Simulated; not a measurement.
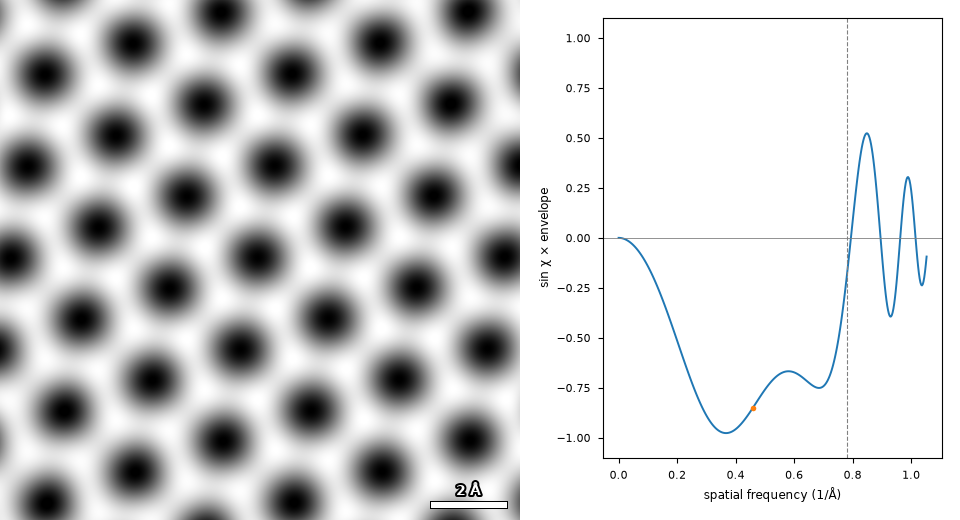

Phase-contrast TEM-like image of Ba (Fm-3m, No. 225) along [111]. Simulated in the weak-phase-object approximation with neutral-atom potentials: 80 kV, Cs = 20 µm, defocus −110 Å (negative is underfocus), defocus spread 12 Å, aperture 0.78 1/Å. Structure used: coordinates from a relaxation with DFT PBEsol, scalar-relativistic, plane waves, PAW.

The plot gives the contrast transfer function, the aperture (dashed) and the crystal's spatial frequencies that carry visible contrast (dots).

> Do the atom columns appear dark or bright, and why?

Dark. With positive Cs and underfocus sin χ is negative over the pass band, so the strongest columns (Ba) come out darker than the background.

> What point resolution do these settings give, and which lattice spacings pass?

About 1.3 Å (0.66 |Cs|^(1/4) λ^(3/4) with λ = 0.0418 Å). The spacings that carry visible contrast are {220} at 2.18 Å.

Timing: the PBEsol cell relaxation behind this took 4.1 s (wall time) on one thread (processor not recorded). The program was a development build.
